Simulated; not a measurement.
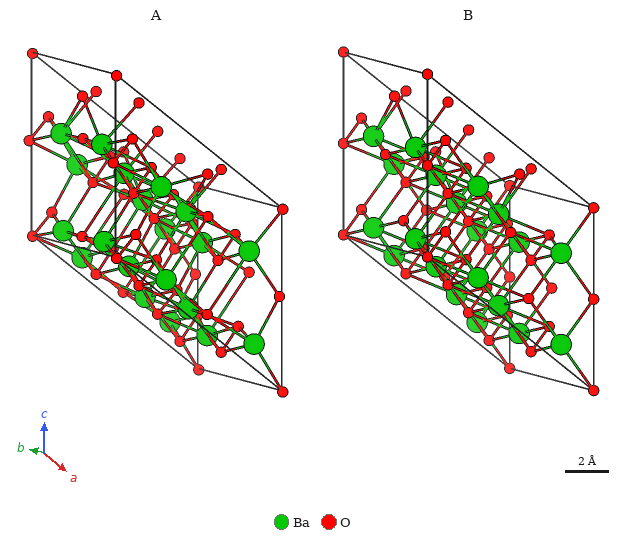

Two geometries of a defect cell of composition Ba₈O₁₅ (started half-way along a vacancy jump, in the symmetry of that start), drawn at one scale. One is the start of a relaxation, the other its converged end. The picture is a ball-and-stick view of the conventional cell (2 times the calculation's cell) (origin shifted), seen slightly off an axis. Lengths and directions refer to the drawn axes.

These are results of DFT PBEsol, scalar-relativistic, plane waves, PAW, not measurements. Settings: plane-wave cutoff 420 eV; k-point mesh 4 × 4 × 4; occupations gaussian; smearing width 0.05 eV; no spin polarisation; atoms relaxed in a fixed cell; force threshold 0.02 eV/Å; at most 60 steps.

Which geometry has the lower energy?

Structure A is the relaxed one. The largest moves, 0.87 Å, are those of O atoms. By element the largest moves are O 0.87 Å, Ba 0.25 Å. The lattice vectors keep their values. Some distances before and after: Ba–O 2.643 → 3.588 Å, Ba–O 2.152 → 2.394 Å, Ba–O 2.768 → 2.590 Å, Ba–O 3.428 → 3.281 Å. Among the angles between lasting bonds that change: Ba–O–Ba 149.2° → 176.8°, Ba–O–Ba 149.2° → 172.7°, Ba–O–Ba 105.4° → 93.4°. After 13 accepted moves (14 points after the start) the energy has fallen by 1.487 eV per cell of the calculation. Largest force component: 2 eV/Å at the start, 0.0064 eV/Å at the end. 1 step only repeated the SCF at the same geometry. Cost: 3.8 min on 4 threads of Intel(R) Xeon(R) 6975P-C (Granite Rapids), with other jobs on the host, peak memory 1.7 GiB.

Limits of the set-up: the periodic images lie only 7.5 Å apart, so the values are limited by the cell's size.
